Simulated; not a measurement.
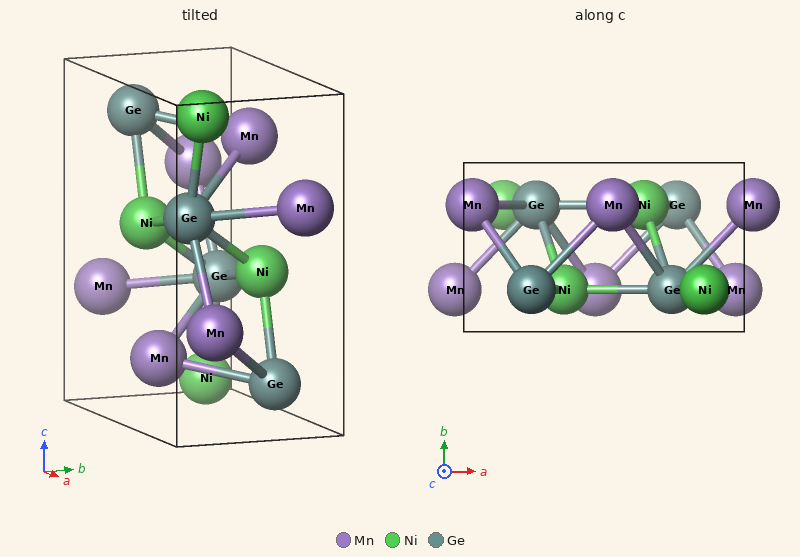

This ball-and-stick model is shown slightly off an axis and along the c axis. The parallelepiped is the conventional unit cell. Cell: a = 6.09 Å, b = 3.67 Å, c = 7.06 Å, α = 90.00°, β = 90.00°, γ = 90.00°.

The cell started as a structure listed in the Materials Project. Earlier steps of the study may have refined or changed the cell and positions. It went into a calculation with the program.

State composition, symmetry and coordination.

Answer. It has the composition MnNiGe. Its lattice is primitive orthorhombic, its space group Pnma (No. 62). Atoms per cell: 12 (4 Mn, 4 Ni, 4 Ge). The Mn atoms are each bonded to five Ge at about 2.6 Å. Each Ni atom is coordinated by four Ge in a distorted tetrahedral arrangement at about 2.3 to 2.4 Å. Ge bonds to five Mn and four Ni (about 2.6 Å to Mn, 2.3 to 2.4 Å to Ni). Not all metal-metal contacts are counted. The bonds build a three-dimensional framework.

Run with DFT PBEsol, scalar-relativistic, plane waves, PAW and these settings: plane-wave cutoff 420 eV, 6×10×6 k-mesh, Gaussian smearing of 0.1 eV, collinear spins.

Which atoms carry magnetic moments in this run, and how do they order?

Answer. The state reached is ferromagnetic. Sizes: Mn 3.0 μB; net moment 12.0 μB in the run's cell of 12 atoms.

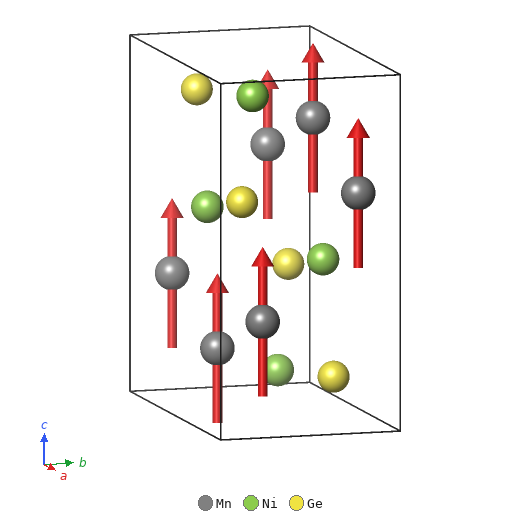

Site moments above 0.25 μB as arrows, small induced ones on non-metal atoms left out (red along the largest or up, blue against, purple across). The run's cell of 12 atoms is drawn.

Is it conducting or gapped at this level?

Answer. A metal: bands cross the Fermi level.

Is the structure relaxed at this level of theory?

Answer. No. The largest force is 0.20 eV/Å, on Ge. The pressure is -7.7 GPa, so the cell would contract.

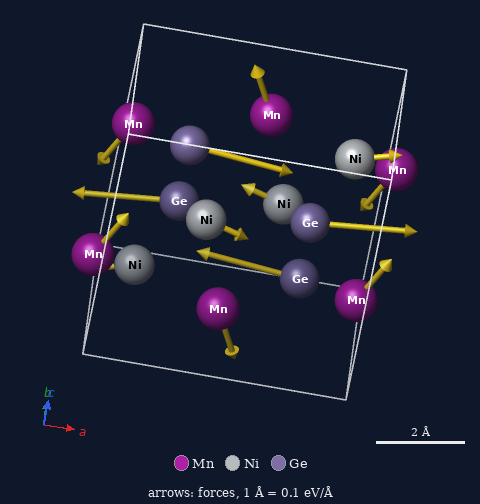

The forces as arrows. The run's cell of 12 atoms is drawn.

The PBEsol single point behind this (12 atoms in its input) took 6 min of wall time on 2 threads of Arm Neoverse V1, with a peak memory of 2.5 GiB. The command was `dft run input.yaml --threads 2 --pin off --max-ram 3584MiB --backend cpu --events-out ev --progress --plain --runs-dir out`. The host was shared, so the time is rough. The program was a development build.
